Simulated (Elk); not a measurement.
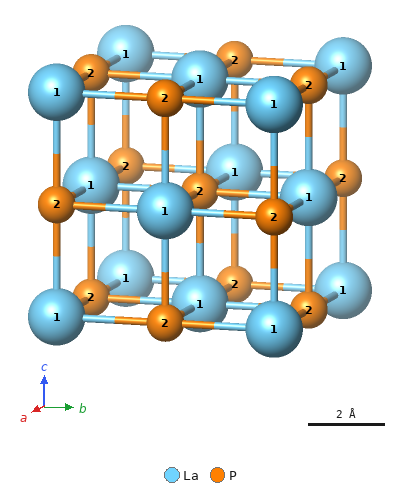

*The structure (ball-and-stick view of the cell 4 times as large as that of the calculation, set on its symmetry axes, seen slightly off an axis; atoms are numbered from 1 in the order of the input). An atom can appear more than once, as a periodic image.*

# Run report: LaP, single-point calculation

System: LaP (Fm-3m, 2 atoms in the cell).
Method: DFT, PBEsol, all-electron APW+lo, Dirac cores, scalar-relativistic bands, no spin polarisation (Elk 11.2.3 (patched build)).

The structure derives from an entry of the Crystallography Open Database.

Standard output
```
┌─────────────────────────────────┐
│ Elk code version 11.2.3 started │
└─────────────────────────────────┘

Info(readinput): the functional depends on the density's gradient
 twice the muffin-tin radial points are taken where nrmtscf is not given

┌──────────────────┐
│ Current task : 0 │
└──────────────────┘

Warning(gndstate): core states of species 2 leak from the muffin-tin :   0.1150419706E-03

┌───────────────────┐
│ Current task : 10 │
└───────────────────┘

Info(writedos):
 Total density of states written to TDOS.OUT

 Partial density of states written to PDOS_Sss_Aaaaa.OUT
 for all species and atoms

 Spin-quantisation axis :    0.000000000       0.000000000       1.000000000

 Eigenvalues of a random matrix symmetrised with the site
 symmetries in the Yₗₘ basis written to ELMIREP.OUT for all
 species and atoms. Degenerate eigenvalues correspond to
 irreducible representations of each site symmetry group

 Interstitial density of states written to IDOS.OUT

 Fermi energy is at zero in plots

 DOS units are states/Hartree/unit cell

┌──────────────────┐
│ Elk code stopped │
└──────────────────┘
```

INFO.OUT (set-up, first and last loops)
```
┌─────────────────────────┐
│ Elk code version 11.2.3 │
└─────────────────────────┘

All units are atomic (Hartree, Bohr, etc.)

┌─────────────────────────────────────────────────┐
│ Ground-state run starting from atomic densities │
└─────────────────────────────────────────────────┘

Lattice vectors :
   0.000000000       5.692799950       5.692799950
   5.692799950       0.000000000       5.692799950
   5.692799950       5.692799950       0.000000000

Reciprocal lattice vectors :
 -0.5518536890      0.5518536890      0.5518536890
  0.5518536890     -0.5518536890      0.5518536890
  0.5518536890      0.5518536890     -0.5518536890

Unit cell volume      :    368.9841945
Brillouin zone volume :   0.6722515954

Muffin-tin inner radius fraction :   0.1000000000E-01

Nuclei treated as point charges

Species : 1 (La)
 parameters loaded from : La.in
 name : lanthanum
 nuclear charge    :   -57.00000000
 electronic charge :    57.00000000
 atomic mass :    253209.2366
 muffin-tin radius :    3.020000000
 number of radial points in muffin-tin :   1049
 inner part over the whole radius :   0.9653764232E-02
 number on inner part of muffin-tin    :    757
 approximate nuclear radius :   0.9226798129E-04
 number of mesh points to nuclear radius :    395
 atomic positions (lattice), magnetic fields (Cartesian) :
  1 :   0.00000000  0.00000000  0.00000000    0.00000000  0.00000000  0.00000000

Species : 2 (P)
 parameters loaded from : P.in
 name : phosphorus
 nuclear charge    :   -15.00000000
 electronic charge :    15.00000000
 atomic mass :    56461.71230
 muffin-tin radius :    2.370000000
 number of radial points in muffin-tin :    597
 inner part over the whole radius :   0.9566820715E-02
 number on inner part of muffin-tin    :    421
 approximate nuclear radius :   0.6081821256E-04
 number of mesh points to nuclear radius :    197
 atomic positions (lattice), magnetic fields (Cartesian) :
  1 :   0.50000000  0.50000000  0.50000000    0.00000000  0.00000000  0.00000000

Total number of atoms per unit cell :    2
Total muffin-tin volume :    171.1357926
 ratio of muffin-tin to unit cell volume :   0.4638025019

Spin treatment :
 spin-unpolarised

Number of Bravais lattice symmetries :   48
Number of crystal symmetries         :   48
Crystal has inversion symmetry
Real symmetric eigensolver will be used

k-point grid :      7     7     7
k-point offset :    0.000000000       0.000000000       0.000000000
k-point set is reduced with full crystal symmetry group
Total number of k-points :       20

Muffin-tin radius times maximum |G+k| :    7.000000000
 using average radius
Maximum |G+k| for APW functions       :    2.597402597
Maximum (1/2)|G+k|²                   :    3.373250126
Maximum |G| for potential and density :    12.00000000
Constant for pseudocharge density :    9
 order of it for each species :   16  16
 order of it for pair densities of each species (exact exchange by exxq0 0: 16) :   12   6
Radial integration step length :    4

G-vector grid sizes :     32    32    32
Number of G-vectors :    10849

Maximum angular momentum used for
 APW functions            :    8
 outer part of muffin-tin :    6
 inner part of muffin-tin :    3

Total nuclear charge    :   -72.00000000
Total core charge       :    56.00000000
Total valence charge    :    16.00000000
Total excess charge     :    0.000000000
Total electronic charge :    72.00000000

Effective Wigner radius, rₛ :    1.069536358

Number of empty states         :     20
Total number of valence states :     29
Total number of core states    :     56

Third-order local-orbitals added for an l without core states : T
Total number of local-orbitals :     42

Exchange-correlation functional :     22     0     0
 PBEsol, Phys. Rev. Lett. 100, 136406 (2008)
 gradient requirement :    1
 generalised gradient approximation (GGA)

Smearing type :    3
 Fermi-Dirac
Smearing width :   0.3000000000E-02
Effective electronic temperature (K) :    947.3250744

Mixing type :    3
 Broyden mixing, J. Phys. A: Math. Gen. 17, L317 (1984)

Kohn-Sham potential initialised from atomic data

┌──────────────────────────────┐
│ Self-consistent loop started │
└──────────────────────────────┘

┌─────────────────┐
│ Loop number : 1 │
└─────────────────┘

Energies :
 Fermi                       :     0.85823525889883E-01
 sum of occupied eigenvalues :     -5440.4798297145
 electron kinetic            :      9431.8858412227
 core electron kinetic       :      9368.9936445033
 Coulomb                     :     -18044.861360180
 Coulomb potential           :     -14571.989060345
 nuclear-nuclear             :     -781.30508016346
 electron-nuclear            :     -19969.154229222
 Hartree                     :      2705.5979492057
 Madelung                    :     -10758.866830007
 xc potential                :     -300.37661059220
 exchange                    :     -219.29211902827
 correlation                 :     -4.2119032077580
 electron entropic           :    -0.66798563073698E-04
 total energy                :     -8836.4796079915

Charges :
 core                        :    56.00000000
 valence                     :    16.00000000
 interstitial                :    3.058550166
 muffin-tins (core leakage)
  species : 1 (La)
   atom 1                    :    54.81509411     (  0.6922929259E-04)
  species : 2 (P)
   atom 1                    :    14.12635572     (  0.1151448797E-03)
 total in muffin-tins        :    68.94144983
 total calculated charge     :    72.00000130
 total charge                :    72.00000000
 error                       :   0.1303768826E-05

┌─────────────────┐
│ Loop number : 2 │
└─────────────────┘

Energies :
 Fermi                       :     0.87117190745783E-01
 sum of occupied eigenvalues :     -5440.4176683556
 electron kinetic            :      9431.4266395007
 core electron kinetic       :      9368.6053873087
 Coulomb                     :     -18044.870218002
 Coulomb potential           :     -14571.941735803
 nuclear-nuclear             :     -781.30508016346
 electron-nuclear            :     -19969.220194301
 Hartree                     :      2705.6550564623
 Madelung                    :     -10758.899350101
 xc potential                :     -299.90257205360
 exchange                    :     -219.29147162867
 correlation                 :     -4.2120087558080
 electron entropic           :    -0.71025713804248E-04
 total energy                :     -8836.9471299118

Charges :
 core                        :    56.00000000
 valence                     :    16.00000000
 interstitial                :    3.061348523
 muffin-tins (core leakage)
  species : 1 (La)
   atom 1                    :    54.81978649     (  0.6917935314E-04)
  species : 2 (P)
   atom 1                    :    14.11886498     (  0.1152414826E-03)
 total in muffin-tins        :    68.93865148
 total calculated charge     :    72.00000191
 total charge                :    72.00000000
 error                       :   0.1910259414E-05

RMS change in Kohn-Sham potential (target) :   0.3014116545     (  0.1000000000E-05)
Absolute change in total energy (target)   :   0.4675219203     (  0.1000000000E-04)

[... loops left out ...]

┌──────────────────┐
│ Loop number : 15 │
└──────────────────┘

Energies :
 Fermi                       :     0.21952909432648
 sum of occupied eigenvalues :     -5431.6934722477
 electron kinetic            :      9432.1788664025
 core electron kinetic       :      9368.6907654330
 Coulomb                     :     -18044.742600866
 Coulomb potential           :     -14570.137564259
 nuclear-nuclear             :     -781.30508016346
 electron-nuclear            :     -19970.838857480
 Hartree                     :      2707.4013367780
 Madelung                    :     -10759.673818736
 xc potential                :     -293.73477439124
 exchange                    :     -219.25287551024
 correlation                 :     -4.2162761648433
 electron entropic           :    -0.27928596378940E-03
 total energy                :     -8836.0331654242

Charges :
 core                        :    56.00000000
 valence                     :    16.00000000
 interstitial                :    3.175247866
 muffin-tins (core leakage)
  species : 1 (La)
   atom 1                    :    55.00936212     (  0.6797734672E-04)
  species : 2 (P)
   atom 1                    :    13.81539001     (  0.1150419774E-03)
 total in muffin-tins        :    68.82475213
 total calculated charge     :    72.00002141
 total charge                :    72.00000000
 error                       :   0.2140855005E-04

RMS change in Kohn-Sham potential (target) :   0.2675423879E-07 (  0.1000000000E-05)
Absolute change in total energy (target)   :   0.8314789739E-05 (  0.1000000000E-04)

Convergence targets achieved

┌──────────────────┐
│ Loop number : 16 │
└──────────────────┘

Energies :
 Fermi                       :     0.21952910493555
 sum of occupied eigenvalues :     -5431.6934718505
 electron kinetic            :      9432.1788661200
 core electron kinetic       :      9368.6907650459
 Coulomb                     :     -18044.742600679
 Coulomb potential           :     -14570.137564018
 nuclear-nuclear             :     -781.30508016346
 electron-nuclear            :     -19970.838857320
 Hartree                     :      2707.4013368053
 Madelung                    :     -10759.673818669
 xc potential                :     -293.73477395208
 exchange                    :     -219.25287551321
 correlation                 :     -4.2162761645200
 electron entropic           :    -0.27928596555953E-03
 total energy                :     -8836.0331655223

Charges :
 core                        :    56.00000000
 valence                     :    16.00000000
 interstitial                :    3.175247853
 muffin-tins (core leakage)
  species : 1 (La)
   atom 1                    :    55.00936213     (  0.6797734788E-04)
  species : 2 (P)
   atom 1                    :    13.81539002     (  0.1150419706E-03)
 total in muffin-tins        :    68.82475215
 total calculated charge     :    72.00002141
 total charge                :    72.00000000
 error                       :   0.2140857008E-04

┌──────────────────────────────┐
│ Self-consistent loop stopped │
└──────────────────────────────┘

Warning : core states of species 2 leak from the muffin-tin :   0.1150419706E-03

Wrote STATE.OUT
```

File LINENGY.OUT
```
Species : 1 (La), atom : 1
 APW functions :
  l = 0, energy derivative = 0 :   0.1500000000
  l = 1, energy derivative = 0 :   0.1500000000
  l = 2, energy derivative = 0 :   0.1500000000
  l = 3, energy derivative = 0 :   0.1500000000
  l = 4, energy derivative = 0 :   0.1500000000
  l = 5, energy derivative = 0 :   0.1500000000
  l = 6, energy derivative = 0 :   0.1500000000
  l = 7, energy derivative = 0 :   0.1500000000
  l = 8, energy derivative = 0 :   0.1500000000
 local-orbital functions :
  l.o. = 1, l = 0, energy derivative = 0 :   0.1500000000
  l.o. = 1, l = 0, energy derivative = 1 :   0.1500000000
  l.o. = 2, l = 1, energy derivative = 0 :   0.1500000000
  l.o. = 2, l = 1, energy derivative = 1 :   0.1500000000
  l.o. = 3, l = 2, energy derivative = 0 :   0.1500000000
  l.o. = 3, l = 2, energy derivative = 1 :   0.1500000000
  l.o. = 4, l = 0, energy derivative = 0 :   0.1500000000
  l.o. = 4, l = 0, energy derivative = 0 :  -0.9433065418
  l.o. = 5, l = 1, energy derivative = 0 :   0.1500000000
  l.o. = 5, l = 1, energy derivative = 0 :  -0.3267985634
  l.o. = 6, l = 3, energy derivative = 0 :   0.5000000000
  l.o. = 6, l = 3, energy derivative = 1 :   0.5000000000
  l.o. = 7, l = 3, energy derivative = 0 :   0.5000000000
  l.o. = 7, l = 3, energy derivative = 1 :   0.5000000000
  l.o. = 7, l = 3, energy derivative = 2 :   0.5000000000

Species : 2 (P), atom : 1
 APW functions :
  l = 0, energy derivative = 0 :   0.1500000000
  l = 1, energy derivative = 0 :   0.1500000000
  l = 2, energy derivative = 0 :   0.1500000000
  l = 3, energy derivative = 0 :   0.1500000000
  l = 4, energy derivative = 0 :   0.1500000000
  l = 5, energy derivative = 0 :   0.1500000000
  l = 6, energy derivative = 0 :   0.1500000000
  l = 7, energy derivative = 0 :   0.1500000000
  l = 8, energy derivative = 0 :   0.1500000000
 local-orbital functions :
  l.o. = 1, l = 0, energy derivative = 0 :   0.1500000000
  l.o. = 1, l = 0, energy derivative = 1 :   0.1500000000
  l.o. = 2, l = 1, energy derivative = 0 :   0.1500000000
  l.o. = 2, l = 1, energy derivative = 1 :   0.1500000000
  l.o. = 3, l = 0, energy derivative = 0 :   0.1500000000
  l.o. = 3, l = 0, energy derivative = 0 :   0.1087306462
  l.o. = 4, l = 2, energy derivative = 0 :   0.3000000000
  l.o. = 4, l = 2, energy derivative = 1 :   0.3000000000
  l.o. = 5, l = 2, energy derivative = 0 :   0.3000000000
  l.o. = 5, l = 2, energy derivative = 1 :   0.3000000000
  l.o. = 5, l = 2, energy derivative = 2 :   0.3000000000
```

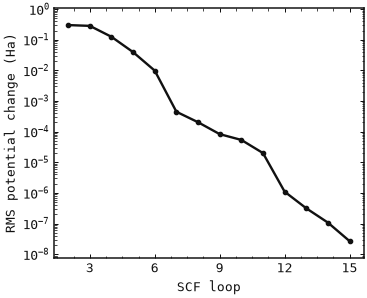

*Convergence of the self-consistent field: RMS potential change against the SCF loop.*

The residual falls at every step.

The run was set up as follows.

Input (elk.in)
```
tasks
  0
  10

xctype
  22

rgkmax
  7.0

gmaxvr
  12.0

lmaxapw
  8

lmaxo
  6

lmaxi
  3

nrmtscf
  1.5

nempty
  10

epspot
  1e-06

epsengy
  1e-05

maxscl
  120

lradstp
  4

swidth
  0.003

sppath
  './'

avec
  0.00000000000 5.69279995044 5.69279995044
  5.69279995044 0.00000000000 5.69279995044
  5.69279995044 5.69279995044 0.00000000000

atoms
  2
  'La.in'
  1
  0.000000000000 0.000000000000 0.000000000000   0.000 0.000 0.000
  'P.in'
  1
  0.500000000000 0.500000000000 0.500000000000   0.000 0.000 0.000

ngridk
  7 7 7

wplot
  150 100 1
  -0.45 0.75
```

Run as:
```bash
OMP_NUM_THREADS=1 elk
```

Summary

```csv
quantity,value
outcome,converged
space group (tolerance 0.01 Å),Fm-3m (225)
total energy,−8836.033166 hartree
Fermi energy,0.219529 hartree
hardware,"1 thread of Arm Neoverse V1, 24 GiB of memory available, shared host"
wall time,12 s
peak memory,0.06 GiB
```

Warnings of the run: core states of species 2 leak from the muffin-tin.
